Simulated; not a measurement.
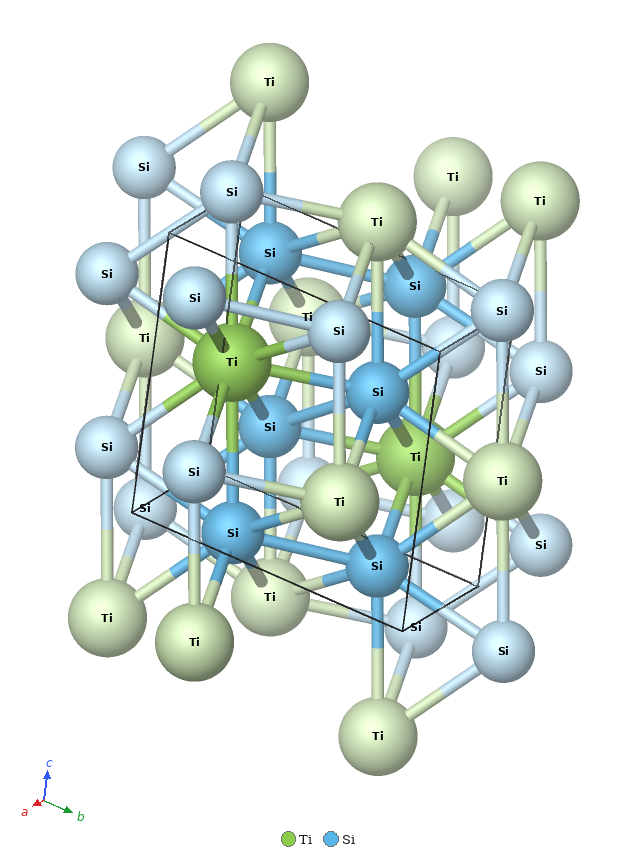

Structure drawing (ball-and-stick), viewed slightly off an axis. Thin lines show the conventional unit cell, with boundary atoms drawn in all their periodic places. The bonded neighbours beyond the faces are included, in fainter colours.

Caption:

Composition: TiSi₂. The lattice is primitive triclinic and the space group P-1 (No. 2). Cell content: 2 Ti, 4 Si, that is 2 formula units.

The model was built from a structure based on an entry of the Crystallography Open Database. Later steps of the study changed the cell or its atoms. It was set up as input for a calculation with the program.

Timing: the PBE cell relaxation behind this was stopped at its time limit after 3.6 min of wall time on one thread of Arm Neoverse V2. Shared host; development build.
